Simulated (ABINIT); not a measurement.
System: CaF₂, space group Fm-3m (No. 225).

Starting cell:
```
Ca F
1.0
     0.00000    2.73100    2.73100
     2.73100    0.00000    2.73100
     2.73100    2.73100    0.00000
Ca F
1 2
Direct
  0.00000 0.00000 0.00000
  0.75000 0.75000 0.75000
  0.25000 0.25000 0.25000
```

Calculation (ABINIT 10.8.3): plane-wave DFT, no spin polarisation; energies at scaled volumes of the given cell, shape and fractions fixed, counted from the fit's minimum, third-order Birch-Murnaghan fit. Level: r2SCAN.

- k mesh: 4×4×4
- occupations: Fermi–Dirac
- smearing width: 0.05 eV
- potentials: PseudoDojo NC SR PBE v0.4.1 standard
- wave cutoff: 1361 eV

What does the calculation give for the energy and pressure against volume? The volume takes the values 12.76, 13.04, 13.31, 13.58, 13.85, 14.12, 14.39 Å³/atom.

A third-order Birch–Murnaghan fit gives V0 = 13.36 Å³/atom, B0 = 89.3 GPa and B′ = 4.5. The energy is 8.07 meV/atom at volume 12.76 Å³/atom and 19.40 meV/atom at 14.39 Å³/atom; the lowest computed point is at volume 13.31 Å³/atom (0.06 meV/atom). The pressure falls from 4.52 GPa at volume 12.76 Å³/atom to −5.63 GPa at 14.39 Å³/atom, and changes sign near 13.36 Å³/atom.

| volume (Å³/atom) | energy (meV/atom) | pressure (GPa) |
| --- | --- | --- |
| 12.76 | 8.07 | 4.52 |
| 13.04 | 2.31 | 2.32 |
| 13.31 | 0.06 | 0.36 |
| 13.58 | 0.96 | −1.40 |
| 13.85 | 4.68 | −2.97 |
| 14.12 | 10.91 | −4.37 |
| 14.39 | 19.40 | −5.63 |

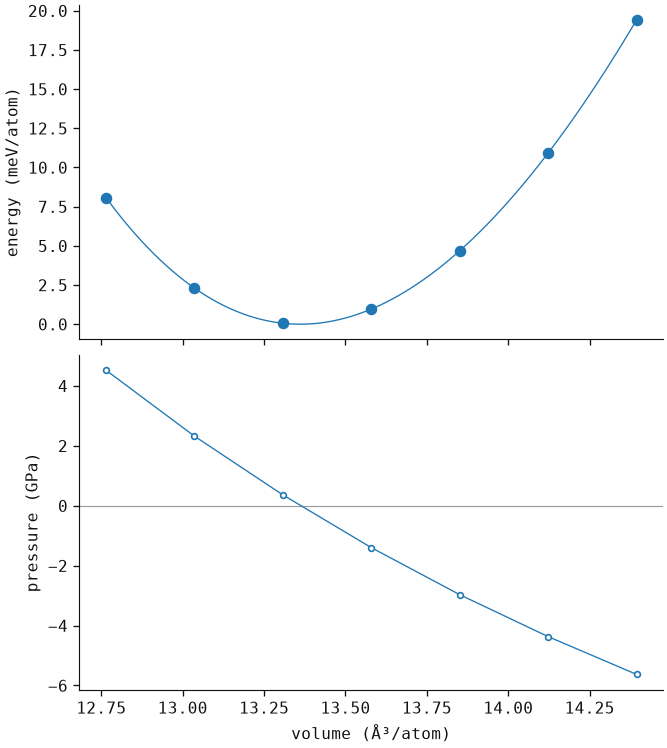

Caveats: coarse k mesh; meta gga on model core; meta gga on norm conserving file of another functional; pressures at fixed basis lie under the slope of the energies.

Time and hardware: the r2SCAN equation of state behind this (3 atoms in its input) needed 6 min of wall time on 4 MPI ranks of Arm Neoverse V2. Command: `mpirun --bind-to none -np 4 abinit run.abi > log 2>&1`. The host was shared with other jobs, which can slow a run.
